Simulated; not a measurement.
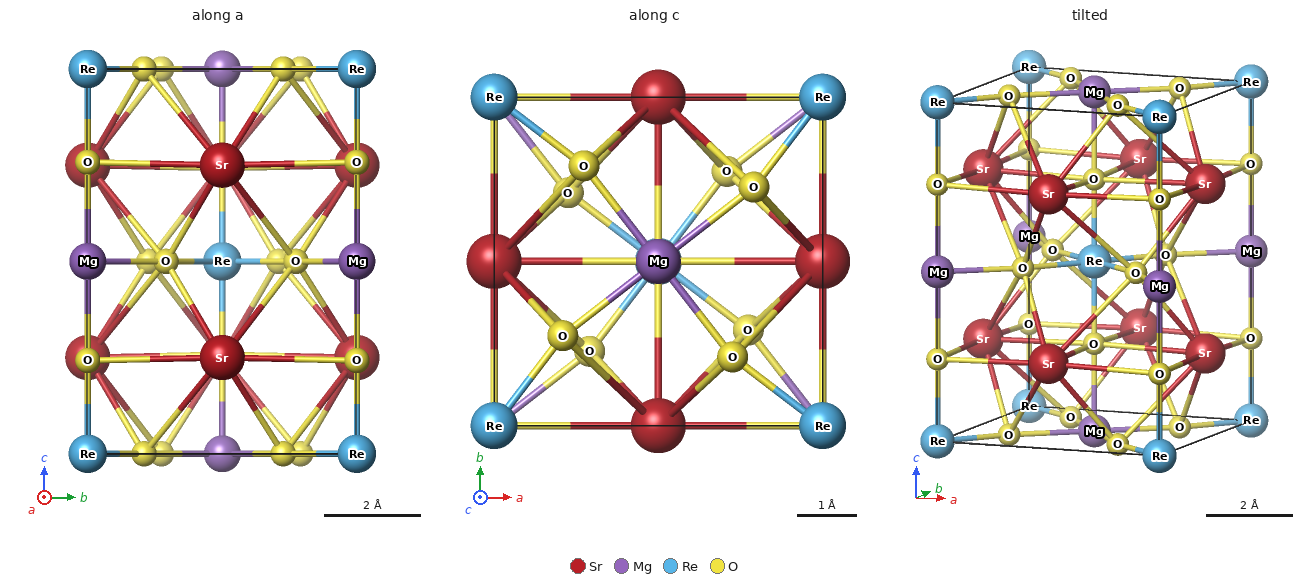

Ball-and-stick representation of a periodic structure, projected along the a axis, along the c axis and slightly off an axis. Thin lines show the conventional unit cell, with boundary atoms drawn in all their periodic places.

Read off the composition.

Answer. Sr₂MgReO₆. The cell holds 4 Sr, 2 Mg, 2 Re, 12 O, counting shared atoms by their share.

Identify the Bravais lattice.

Answer. Body-centred tetragonal.

What extended units do the bonds make?

Answer. The bonds build a three-dimensional framework.

Starting structure: a structure listed in the Materials Project. Earlier steps of the study may have refined or changed the cell and positions. It went into a calculation with the program.

At this level of theory the cell isn't at rest (stretched, at -7 GPa and force components up to 0.6 eV/Å), so its distances can differ from those at equilibrium, the more so the softer the solid.

Time and hardware: the PBEsol single point behind this (10 atoms in its input) took 21 s (wall time) on one thread of Arm Neoverse V1, with a peak memory of 0.48 GiB. The host was shared, and the program was a development build.
